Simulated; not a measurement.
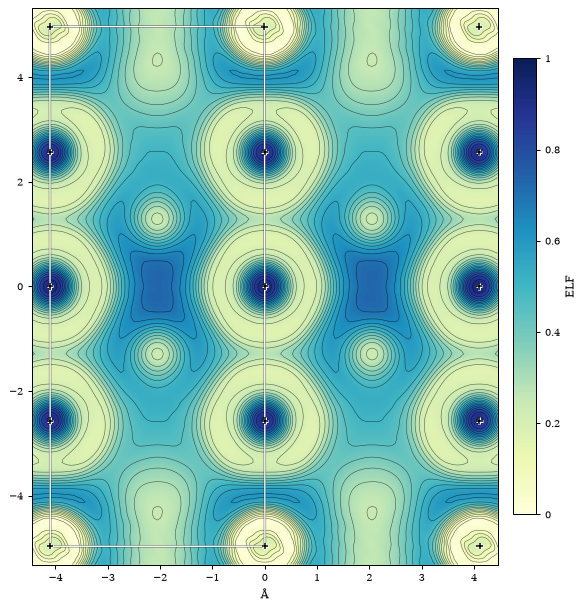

The electron localisation function on a plane through atoms (crosses mark nuclei in the plane).

Method: DFT PBE, scalar-relativistic, plane waves, PAW.

Candidates:
A. CuSi₃₆ (cell charge +1, with a compensating background) (cell with a defect), a = 9.22 Å, b = 9.22 Å, c = 9.22 Å, α = 77.59°, β = 77.59°, γ = 77.59°. The program warned that a starting moment wasn't kept; spin-polarised, but the moments vanished.
B. SiNi, a = 3.06 Å, b = 3.26 Å, c = 4.71 Å, α = 90.00°, β = 90.00°, γ = 90.00°. Space group Pmmn; computed without spin polarisation.
C. AlCu, a = 12.09 Å, b = 4.10 Å, c = 6.92 Å, α = 90.07°, β = 124.71°, γ = 90.00°. Space group P-1; a structure from a database of computed crystals, not necessarily the ambient phase; computed without spin polarisation.

Question: Which system is this?

Answer: Candidate C: AlCu on the (101̄) plane of the standardised cell, which holds Al and Cu. Al–Cu (2.41 Å): the ELF peaks at about 0.60 between the atoms. Cu–Cu (2.57 Å): the ELF is about 0.25 at the midpoint; no localised pair shows between them.

Wall time of the runs: PBE relaxation (37 atoms), 1.8 min on 4 threads; PBE cell relaxation (2 runs, 4 to 10 atoms), 2.1 min each on 1 to 2 threads. They ran on various AMD EPYC and Arm Neoverse processors. The times give a sense of scale, and aren't a controlled comparison. The hosts were shared with other jobs. The program was a development build.
